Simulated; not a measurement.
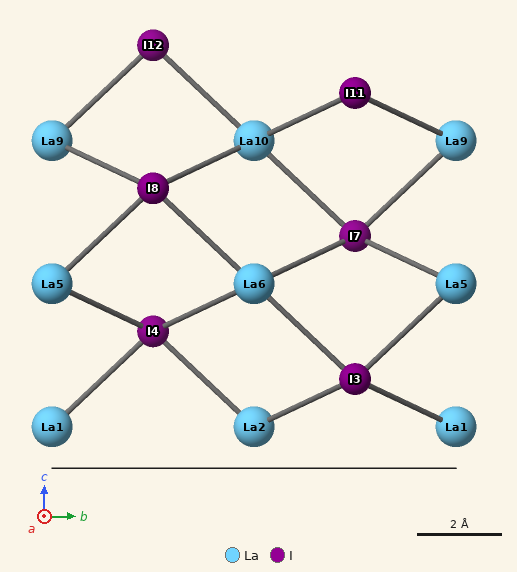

Starting structure of a slab of composition LaI (cut from the P6_3/mmc phase). A ball-and-stick model of the 2 × 1 repeat of the cell, outlined in the plane, without the vacuum, seen along the a axis.

The slab is the (1 0 0) face of LaI.

The calculation used DFT PBE, scalar-relativistic, plane waves, PAW.

The input:
```yaml
crystal:
  lattice:
    - [3.9749754709, 0.0, 0.0]
    - [0.0, 9.7210788205, 0.0]
    - [0.0, 0.0, 24.1798126326]
  atoms:
    - { symbol: La, position: [0.5, 0.0, 0.3101761008] }
    - { symbol: La, position: [0.5, 0.5, 0.3101761008] }
    - { symbol: I, position: [0.0, 0.75, 0.3576320756] }
    - { symbol: I, position: [0.5, 0.25, 0.4050880504] }
    - { symbol: La, position: [0.0, 0.0, 0.4525440252] }
    - { symbol: La, position: [0.0, 0.5, 0.4525440252] }
    - { symbol: I, position: [0.5, 0.75, 0.5] }
    - { symbol: I, position: [0.0, 0.25, 0.5474559748] }
    - { symbol: La, position: [0.5, 0.0, 0.5949119496] }
    - { symbol: La, position: [0.5, 0.5, 0.5949119496] }
    - { symbol: I, position: [0.0, 0.75, 0.6423679244] }
    - { symbol: I, position: [0.5, 0.25, 0.6898238992] }
basis:
  ecutwfc: 420
kpoints:
  mp_grid: { grid: [9, 4, 1] }
hamiltonian:
  xc: pbe
scf:
  occupations: { method: gaussian, width: 0.1 }
output:
  forces: true
  eigenvalues: true
  write_density: true
  write_potential: true
  elf: true
  volumetric_format: npy
relax:
  adjacent_minimum: "off"
  f_tol: 0.02
  max_steps: 60
efield:
  axis: 3
  dipole_correction: true
  ramp_width: 0.04
```

Command:
```bash
dft run input.yaml --threads 4 --pin off --max-ram 10240MiB --backend cpu --events-out ev --progress --plain --runs-dir out
```

**Predict the outcome.**

The energy falls by 0.240 eV per cell of the calculation in 5 accepted moves (6 points after the start). Largest force component: 0.45 eV/Å at the start, 0.012 eV/Å at the end. The line search rejected the trial step at point 3 of the run, counted from 0. The largest moves relative to the layer's centre, 0.29 Å, are those of La1 and La2. La1 goes at 51° to the normal (+c side). Largest moves by element: La 0.29 Å, I 0.28 Å. The cell stays as it was. Some distances before and after: La1–I4 3.343 → 3.132 Å, I3–La5 3.343 → 3.511 Å, La10–I11 3.343 → 3.425 Å, La10–I12 3.343 → 3.270 Å. Among the angles between lasting bonds that change: La1–I3–La2 139.8° → 156.6°, La1–I3–La2 93.3° → 103.3°, I3–La1–I4 107.0° → 114.0°. Cost: 5.3 min on 4 threads of Intel(R) Xeon(R) Platinum 8375C CPU @ 2.90GHz (Ice Lake), on a shared host, peak memory 2.8 GiB.

History of the run:

| step | E − E(0), meV/atom | largest force component, eV/Å | note |
| --- | --- | --- | --- |
| 0 | 0.00 | 0.4490 |  |
| 1 | -16.55 | 0.2233 |  |
| 2 | -18.95 | 0.1934 |  |
| 3 | -17.09 | 0.2718 | rejected |
| 4 | -19.90 | 0.0412 |  |
| 5 | -19.94 | 0.0225 |  |
| 6 | -19.98 | 0.0119 |  |

After the run, drawn alike:

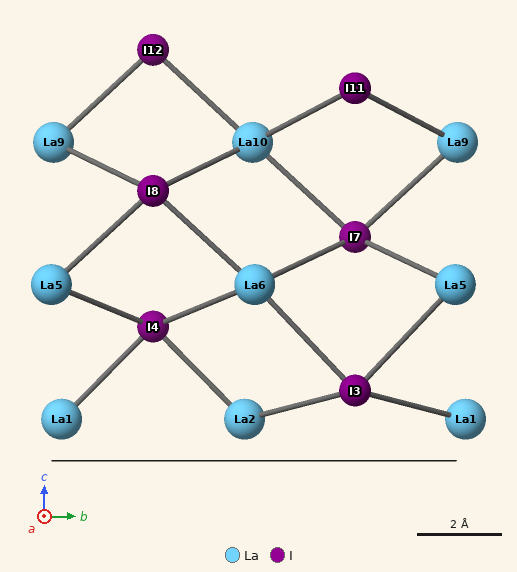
